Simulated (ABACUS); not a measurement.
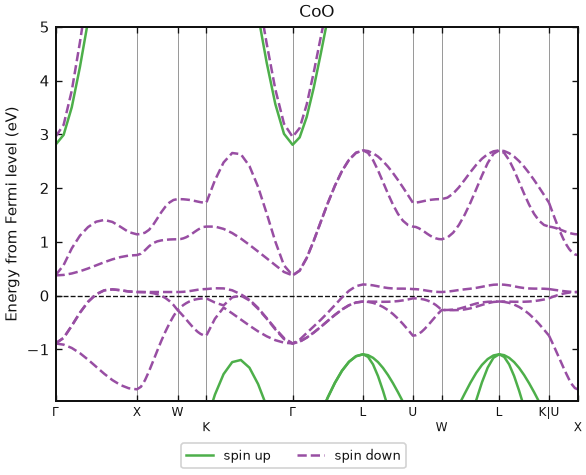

Band structure of rocksalt CoO, space group Fm-3m, 2 atoms in the primitive cell (cubic a = 4.263 Å). Computed with ABACUS: HLE16, PseudoDojo NC SR 0.4.1 PBE standard, collinear spin, ferromagnetic start, no spin-orbit coupling, 1320 eV cutoff, Fermi-Dirac smearing of 0.05 eV. Energies are counted from the Fermi level.

A metal: bands cross the Fermi level along this path. At Γ the nearest levels lie 0.89 eV below and 0.38 eV above the Fermi level.

The potentials were made for a functional far from this one. The density is read from an earlier self-consistent run, whose mesh may be coarse. The potentials were made for another functional. Semilocal functionals can close the gap of such a compound with an open d shell, so a metal here doesn't prove that the real material is one. Bands are joined in order of energy, so crossings between the computed points show as kinks or gaps.

Time and hardware: the ABACUS run behind this (2 atoms in its input, one SCF iteration) took 16 s of wall time on 4 MPI ranks of Intel Xeon Platinum 8259CL (Skylake/Cascade Lake). Launch command: `OMP_NUM_THREADS=1 mpirun -np 4 abacus > log`. The host was shared, so the time is rough.
